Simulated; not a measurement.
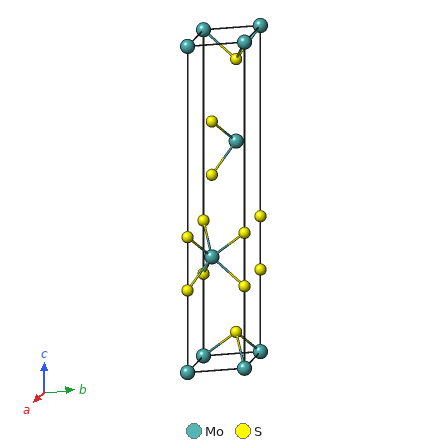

System: MoS₂, space group R3m (No. 160). The picture shows the conventional cell.

Structure:
```cif
data_structure
_symmetry_space_group_name_H-M 'P 1'
_symmetry_Int_Tables_number 1
_cell_length_a 6.3898
_cell_length_b 6.3898
_cell_length_c 6.3898
_cell_angle_alpha 28.660
_cell_angle_beta 28.660
_cell_angle_gamma 28.660
_cell_volume 53.05
loop_
_atom_site_label
_atom_site_type_symbol
_atom_site_fract_x
_atom_site_fract_y
_atom_site_fract_z
_atom_site_occupancy
Mo1 Mo 0.00000 0.00000 0.00000 1
S1 S 0.74840 0.74840 0.74840 1
S2 S 0.58490 0.58490 0.58490 1
```

How it was computed, with an electronic-structure code: periodic Kohn-Sham DFT of a crystal at fixed atoms, scaled to the stated factor times the given cell, energy less spherical unpolarised free atoms. Level: PBE.

| setting | value |
| --- | --- |
| method | all-electron LAPW |
| relativity | scalar |
| k mesh | 13×13×13 |
| occupations | Fermi–Dirac |
| smearing width | 0.05 eV |
| basis error target | 0.5 (meV/atom) |
| nucleus | Gaussian |

V(given) is 17.68 Å³/atom.

Predict the energy less free atoms against V/V(given). The V/V(given) takes the values 0.94, 0.98, 1.01, 1.04.

The energy less free atoms falls from −7.1153 eV/atom at V/V(given) 0.94 to −7.2422 eV/atom at 1.04.

```
V/V(given)  energy less free atoms (eV/atom)
      0.94                           -7.1153
      0.98                           -7.1913
      1.01                           -7.2251
      1.04                           -7.2422
```

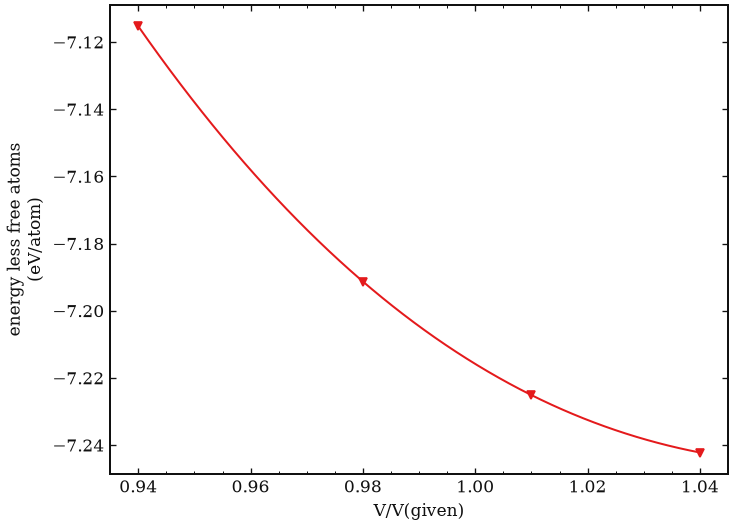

Limits of the calculation: the volumes run don't bracket the minimum of the energy, so any equilibrium value is extrapolated; the atomic fractions, and in a volume scan the shape, are frozen while scaling, which makes layered, chain and framework solids too stiff.

Timing: 4 timed runs behind this (inputs of 3 atoms) took 2.3 to 2.5 min of wall time each, on one thread of Intel Xeon Platinum 8488C (Sapphire Rapids). Launch command: `dft run input.yaml --threads 1 --pin off --max-ram 4096MiB --backend cpu --events-out ev --progress --plain --runs-dir out`. The hosts were shared, and the program was a development build.
